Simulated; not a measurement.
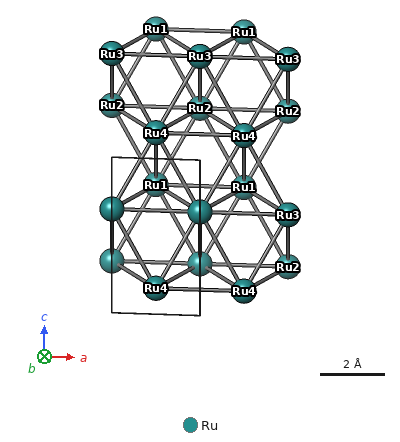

Fig. 1: The structure of run 1 (ball-and-stick view of the reduced cell, repeated 2 × 1 × 2, along the b axis; atoms are numbered from 1 in the order of the input).

## Ru: a changed input and its effect

System: Ru (Cmcm, 4 atoms in the cell).
Method of run 1: DFT r2SCAN, scalar-relativistic, plane waves, PAW, no spin polarisation.

The structure derives from a Materials Project entry. Text and figures count atoms from 1; the logs count them from 0 in places.

### Input file, run 1
```yaml
crystal:
  lattice:
    - [4.0065530047, 0.0, 0.0]
    - [0.0, 5.6661215975, 0.0]
    - [0.0, 1.4165303994, 2.3622905265]
  atoms:
    - { symbol: Ru, position: [0.25, 0.1666666667, 0.3333333333] }
    - { symbol: Ru, position: [0.25, 0.6666666667, 0.3333333333] }
    - { symbol: Ru, position: [0.75, 0.3333333333, 0.6666666667] }
    - { symbol: Ru, position: [0.75, 0.8333333333, 0.6666666667] }
basis:
  ecutwfc: 500
kpoints:
  mp_grid: { grid: [9, 6, 14] }
hamiltonian:
  xc: r2scan
scf:
  occupations: { method: gaussian, width: 0.1 }
output:
  forces: true
  stress: true
  eigenvalues: true
relax:
  adjacent_minimum: "off"
  f_tol: 0.01
  max_steps: 50
  cell: { fix: [a, b, gamma], stress_tol: 0.1 }
```

Command:
```bash
dft run input.yaml --threads 8 --pin off --max-ram 20480MiB --backend cpu --events-out ev --progress --plain --runs-dir out
```

Hardware: 8 threads of Arm Neoverse V1, 24 GiB of memory available, shared host.

### Output, shortened to warnings, some set-up lines, iterations and results (run 1)
```
Basis set: ecut = 500 eV, 1353 PW (Γ), exchange–correlation on 120×180×96 points (64 copies of the dense FFT grid, shifted against one another)
Symmetry: 8 space group operations
k-points: 220 of 756
Initial density: superposition of atomic densities (neutral atoms: chi_scale 0, normalization atom), corrected by the library's trained network
[...]
SCF iter   1: F=—  HF=-23562.320836 eV  |F-HF|=—  |Δ(HF+E_count)|=         —  Δρ=1.26e-2  dr2=2.61e-2  dr2_τ=3.02e-2  ethr=1.77e-3  ⟨swp⟩=5.4  Hψ=29894  notcnv=0
SCF iter   2: F=—  HF=-23562.367672 eV  |F-HF|=—  |Δ(HF+E_count)|=   4.68e-2  Δρ=7.06e-3  dr2=6.38e-3  dr2_τ=4.76e-4  ethr=4.07e-5  ⟨swp⟩=2.0  Hψ=17369  notcnv=0  defer=181
SCF iter   3: F=—  HF=-23562.374997 eV  |F-HF|=—  |Δ(HF+E_count)|=   7.32e-3  Δρ=1.29e-3  dr2=2.72e-4  dr2_τ=5.07e-5  ethr=9.98e-6  ⟨swp⟩=2.1  Hψ=12391  notcnv=0  defer=181
SCF iter   4: F=—  HF=-23562.375575 eV  |F-HF|=—  |Δ(HF+E_count)|=   5.78e-4  Δρ=2.42e-4  dr2=1.87e-5  dr2_τ=1.47e-6  ethr=4.25e-7  ⟨swp⟩=2.9  Hψ=15662  notcnv=0  defer=181
SCF iter   5: F=—  HF=-23562.375598 eV  |F-HF|=—  |Δ(HF+E_count)|=   2.31e-5  Δρ=6.65e-5  dr2=2.28e-6  dr2_τ=1.90e-7  ethr=2.92e-8  ⟨swp⟩=2.0  Hψ=14533  notcnv=0  defer=181
[... 20 lines ...]
SCF iter   2: F=—  HF=-23562.377252 eV  |F-HF|=—  |Δ(HF+E_count)|=   3.18e-7  Δρ=1.09e-5  dr2=3.69e-8  dr2_τ=3.99e-9  ethr=1.33e-10  ⟨swp⟩=2.4  Hψ=15199  notcnv=0
SCF iter   3: F=—  HF=-23562.377252 eV  |F-HF|=—  |Δ(HF+E_count)|=   1.71e-8  Δρ=1.92e-6  dr2=1.64e-9  dr2_τ=4.70e-10  ethr=5.76e-11  ⟨swp⟩=2.6  Hψ=14892  notcnv=0
SCF iter   4: F=-23562.377252 eV  HF=-23562.377252 eV  |F-HF|=5.09e-11  |Δ(HF+E_count)|=  6.48e-10  Δρ=3.24e-7  dr2=2.22e-11  dr2_τ=1.14e-11  ethr=1.00e-12  ⟨swp⟩=3.1  …
SCF 4 converged in 4 iterations: F = -23562.377252 eV  dr2 = 2.22e-11
relax step   4: F+E_penalty+E_count = -23562.37725245 eV  Δ(F+E_penalty+E_count) = -9.231e-8 eV  max|allowed force component| = 1.029e-3 eV/Å  Δτ_max = 0.0000 Å  P = +6.777 …
basis re-selected at this cell: Δ(F+E_penalty+E_count) = -9.231e-8 eV, ΔP = -0.000 GPa vs the last step (what re-selecting the basis moved, of the pressure what is left beyond the Pulay correction that the steps carried, after the strain that the cell walked since its last selection, with what the …
SCF converged after 4 iterations
Free energy (F): -23562.377252 eV
Harris-Foulkes:  -23562.377252 eV  (|F-HF|=5.09e-11)
Internal energy: -23562.363599 eV  (E = F + TS)
E sigma→0 (E₀):  -23562.370426 eV
Entropy (-TS):   -0.013653 eV (-3.413 meV/atom)
Fermi energy:    23.791526 eV
--- Per-component energies (eV) ---
  E_band       = -255.424487
  E_kinetic    = 2060.990878
  E_local      = -5009.193172  (includes V_loc(G=0)·N_el)
  E_nonlocal   = 1372.429281
  E_hartree    = 1614.441540
  E_xc         = -738.194295
  E_vxc        = -1069.481111  (∫ρ·V_xc dr)
  E_paw        = -13916.093405  (= ΣΔE_a)
  E_vpaw       = -914.281124  (= ΣTr[D̂ρ^β])
  E_aug_tail   = 0.000341  (compensation charges beyond the density's cutoff)
  E_vtau       = 75.227304  (kinetic-family band-sum trace: ∫τ·v_τ [+ j·A + Jᵃ·Aᵃ] dr)
  E_ewald      = -8945.500944
  E_core_change = -1.243822  (= ΣΔE_core)
  E_smearing   = -0.013653  (= −TS)
  E_closure    = 0.000000  (closes the sum)
  Σ components = -23562.377252   (vs F -23562.377252, Δ=0.00e0)
--- Forces (eV/Å), atoms counted from 1 ---
  atom   1  Ru     0.00000000     0.00043362    -0.00102936
  atom   2  Ru     0.00000000     0.00043362    -0.00102936
  atom   3  Ru     0.00000000    -0.00043362     0.00102936
  atom   4  Ru     0.00000000    -0.00043362     0.00102936
  max |Σ_I F_I| component: 0.00e0 eV/Å
--- Stress (GPa, compression-positive) ---
       32.419206       0.000000       0.000000
        0.000000     -11.996929       0.009505
        0.000000       0.009505      -0.090357
  P = ⅓ Tr σ = 6.7773 GPa (67.773 kbar)
--- Relaxed structure (3 steps of the walk, 3 accepted, 1 SCFs on fresh bases) ---
  F+E_penalty+E_count = -23562.37725245 eV   max|allowed force component| = 1.029e-3 eV/Å   (the final SCF, on the basis selected at the relaxed cell)
  cell:  # Å, volume = 53.6266 Å³
    - [4.0065530047, 0.0, 0.0]
    - [0.0, 5.666121013409424, 0.0025727525692881134]
    - [0.0, 1.4176028722608158, 2.3628820953898004]
  atoms:
[...]
```

The input of run 2 differs as follows (lines with − go, lines with + come):
```diff
-  mp_grid: { grid: [9, 6, 14] }
+  mp_grid: { grid: [9, 6, 14], shift: [0.5, 0.5, 0.5] }
+  dispersion: d3bj
```

Predict how the results change.

The total energies belong to different models, so their difference says nothing on which is more stable or more accurate. The pressure goes from 6.78 to 6.14 GPa. The volume per atom goes from 13.41 to 13.29 Å³. The SCF takes 27 iterations over all geometry steps against 22. The irreducible k-points go from 220 to 210.

### Output, shortened to warnings, some set-up lines, iterations and results (run 2)
```
Warning: the engine holds no damping parameters fitted to this dispersion correction and functional, so the run takes those fitted to r2scan beside the three-body term, which d3bj leaves out (hamiltonian.dispersion, under Limitations)
Basis set: ecut = 500 eV, 1353 PW (Γ), exchange–correlation on 120×180×96 points (64 copies of the dense FFT grid, shifted against one another)
Symmetry: 8 space group operations
k-points: 210 of 756
Initial density: superposition of atomic densities (neutral atoms: chi_scale 0, normalization atom), corrected by the library's trained network
[...]
SCF iter   1: F=—  HF=-23563.500143 eV  |F-HF|=—  |Δ(HF+E_count)|=         —  Δρ=1.23e-2  dr2=2.72e-2  dr2_τ=3.02e-2  ethr=1.77e-3  ⟨swp⟩=5.4  Hψ=28955  notcnv=0
SCF iter   2: F=—  HF=-23563.545065 eV  |F-HF|=—  |Δ(HF+E_count)|=   4.49e-2  Δρ=6.79e-3  dr2=6.15e-3  dr2_τ=4.74e-4  ethr=4.24e-5  ⟨swp⟩=2.0  Hψ=16548  notcnv=0  defer=183
SCF iter   3: F=—  HF=-23563.552277 eV  |F-HF|=—  |Δ(HF+E_count)|=   7.21e-3  Δρ=1.35e-3  dr2=2.92e-4  dr2_τ=4.71e-5  ethr=9.61e-6  ⟨swp⟩=2.5  Hψ=13256  notcnv=0  defer=183
SCF iter   4: F=—  HF=-23563.552952 eV  |F-HF|=—  |Δ(HF+E_count)|=   6.75e-4  Δρ=2.55e-4  dr2=2.10e-5  dr2_τ=1.67e-6  ethr=4.57e-7  ⟨swp⟩=2.9  Hψ=15310  notcnv=0  defer=183
SCF iter   5: F=—  HF=-23563.552979 eV  |F-HF|=—  |Δ(HF+E_count)|=   2.75e-5  Δρ=6.84e-5  dr2=2.42e-6  dr2_τ=1.88e-7  ethr=3.28e-8  ⟨swp⟩=2.1  Hψ=13872  notcnv=0  defer=183
[... 27 lines ...]
SCF iter   2: F=—  HF=-23563.563567 eV  |F-HF|=—  |Δ(HF+E_count)|=   5.87e-7  Δρ=1.90e-5  dr2=2.92e-8  dr2_τ=2.31e-8  ethr=1.65e-10  ⟨swp⟩=2.2  Hψ=14625  notcnv=0
SCF iter   3: F=—  HF=-23563.563567 eV  |F-HF|=—  |Δ(HF+E_count)|=   3.95e-8  Δρ=2.09e-6  dr2=1.00e-9  dr2_τ=2.74e-10  ethr=4.56e-11  ⟨swp⟩=2.2  Hψ=14215  notcnv=0
SCF iter   4: F=-23563.563567 eV  HF=-23563.563567 eV  |F-HF|=2.18e-11  |Δ(HF+E_count)|=  6.95e-10  Δρ=5.01e-7  dr2=6.60e-11  dr2_τ=1.82e-11  ethr=1.00e-12  ⟨swp⟩=5.6  …
SCF 5 converged in 4 iterations: F = -23563.563567 eV  dr2 = 6.60e-11
relax step   5: F+E_penalty+E_count = -23563.56356743 eV  Δ(F+E_penalty+E_count) = +2.906e-4 eV  max|allowed force component| = 9.401e-3 eV/Å  Δτ_max = 0.0000 Å  P = +6.136 …
basis re-selected at this cell: Δ(F+E_penalty+E_count) = +2.906e-4 eV, ΔP = -0.006 GPa vs the last step (what re-selecting the basis moved, of the pressure what is left beyond the Pulay correction that the steps carried, after the strain that the cell walked since its last selection, with what the …
SCF converged after 4 iterations
Free energy (F): -23563.563567 eV
Harris-Foulkes:  -23563.563567 eV  (|F-HF|=2.18e-11)
Internal energy: -23563.547680 eV  (E = F + TS)
E sigma→0 (E₀):  -23563.555624 eV
Entropy (-TS):   -0.015887 eV (-3.972 meV/atom)
Fermi energy:    24.074033 eV
--- Per-component energies (eV) ---
  E_band       = -241.438047
  E_kinetic    = 2062.205100
  E_local      = -4971.065044  (includes V_loc(G=0)·N_el)
  E_nonlocal   = 1372.418573
  E_hartree    = 1602.138556
  E_xc         = -738.707176
  E_vxc        = -1070.253468  (∫ρ·V_xc dr)
  E_paw        = -13916.119723  (= ΣΔE_a)
  E_vpaw       = -914.287748  (= ΣTr[D̂ρ^β])
  E_aug_tail   = 0.000344  (compensation charges beyond the density's cutoff)
  E_vtau       = 75.267487  (kinetic-family band-sum trace: ∫τ·v_τ [+ j·A + Jᵃ·Aᵃ] dr)
  E_ewald      = -8971.973822
  E_disp       = -1.200666  (pairwise vdW)
  E_core_change = -1.243822  (= ΣΔE_core)
  E_smearing   = -0.015887  (= −TS)
  E_closure    = -0.000000  (closes the sum)
  Σ components = -23563.563567   (vs F -23563.563567, Δ=0.00e0)
--- Forces (eV/Å), atoms counted from 1 ---
  atom   1  Ru     0.00000000     0.00172011    -0.00940131
  atom   2  Ru     0.00000000     0.00172011    -0.00940131
  atom   3  Ru     0.00000000    -0.00172011     0.00940131
  atom   4  Ru     0.00000000    -0.00172011     0.00940131
  max |Σ_I F_I| component: 1.73e-18 eV/Å
--- Stress (GPa, compression-positive) ---
       32.453027       0.000000       0.000000
        0.000000     -13.962496       0.018248
        0.000000       0.018248      -0.081758
  P = ⅓ Tr σ = 6.1363 GPa (61.363 kbar)
--- Relaxed structure (4 steps of the walk, 4 accepted, 1 SCFs on fresh bases) ---
[...]
```

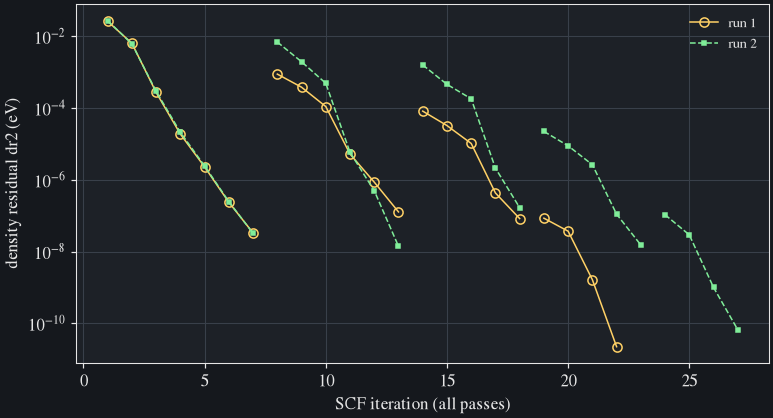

Fig. 2: Convergence of the two runs: density residual dr2 against the SCF iteration. A break in a curve parts two SCF passes. Run 1 takes 22 iterations in all, and run 2 takes 27.

### The two runs side by side

```csv
quantity,run 1,run 2
outcome,converged,converged
free energy per atom (eV),−5890.5943,−5890.8909
"energy per atom, smearing taken to zero (eV)",−5890.5926,−5890.8889
gap on the mesh (eV),0.00,0.00
pressure (GPa),6.78,6.14
volume per atom (Å³),13.41,13.29
largest force (eV/Å),0.001,0.010
SCF iterations,22,27
irreducible k-points,220,210
wall time (shared host),26 s,31 s
```

For run 2: Warnings: the dispersion correction has no parameters fitted for this combination and takes those fitted for r2SCAN with other terms.
